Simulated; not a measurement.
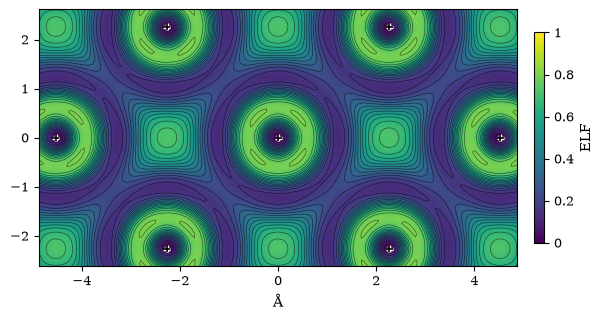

The electron localisation function on a plane through atoms (crosses mark nuclei in the plane).

Level of theory: DFT PBE, scalar-relativistic, plane waves, PAW.

Candidates:
A. CdTe, a = 4.68 Å, b = 4.67 Å, c = 7.67 Å, α = 90.00°, β = 90.00°, γ = 120.02°. Space group Cmc2₁; a structure from a database of computed crystals, not necessarily the ambient phase.
B. Ta2Si, a = 6.19 Å, b = 6.19 Å, c = 5.08 Å, α = 90.00°, β = 90.00°, γ = 90.00°. Space group I4/mcm; a structure from a database of computed crystals, not necessarily the ambient phase.
C. Zr, a = 4.53 Å, b = 4.53 Å, c = 4.53 Å, α = 90.00°, β = 90.00°, γ = 90.00°. Space group Fm-3m.

Q: Which candidate gave the map?

A: Candidate C: Zr on the (010) plane of the conventional cell, which holds Zr. Zr–Zr (3.20 Å): the ELF is about 0.20 at the midpoint: no localised pair shows between them.

Time and hardware: 3 timed runs behind this took 15 s to 4.6 min of wall time each, on one thread of AMD EPYC 7R43 (Zen 3) or Intel Xeon Platinum 8375C (Ice Lake). The hosts were shared, and the program was a development build.
